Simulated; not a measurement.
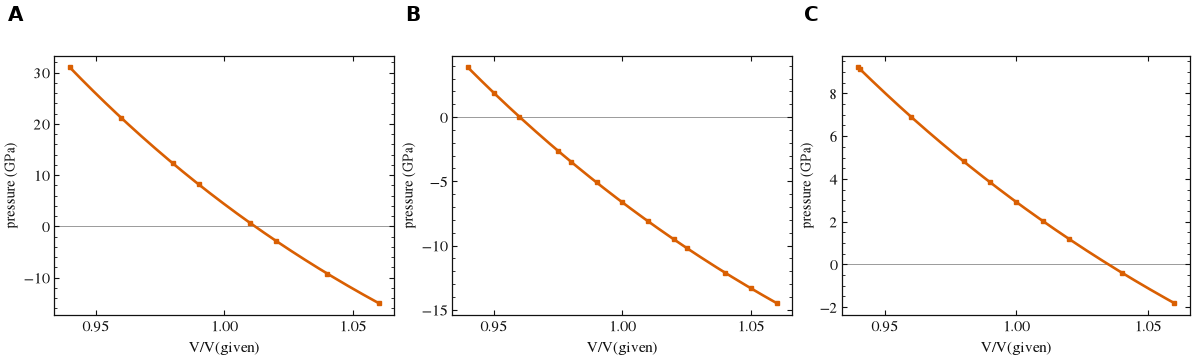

Each panel shows the pressure against V/V(given) for one of these solids: BeSe, F-43m (No. 216), 16.3 Å³/atom; Nb, Fm-3m (No. 225), 18.9 Å³/atom; TaN, Fm-3m (No. 225), 10.3 Å³/atom.

Computed with an electronic-structure code: periodic Kohn-Sham DFT of a crystal at fixed atoms, scaled to the stated factor times the given cell; pressure positive in compression. Level: PBEsol.

Question: Which panel belongs to which solid?

Answer: A is TaN (pressure from −15.0 GPa to 31.0 GPa); B is Nb (pressure from −14.5 GPa to 3.9 GPa); C is BeSe (pressure from −1.8 GPa to 9.2 GPa).

For Nb, limits of the calculation: PAW files made with PBE.

For TaN, limits of the calculation: PAW files made with PBE; no spin-orbit coupling on heavy atoms.

Cost: 31 timed runs behind this needed 1.7 to 7.3 s of wall time each (median 2.5 s), on one thread of Arm Neoverse V2. The hosts were shared, and the program was a development build.
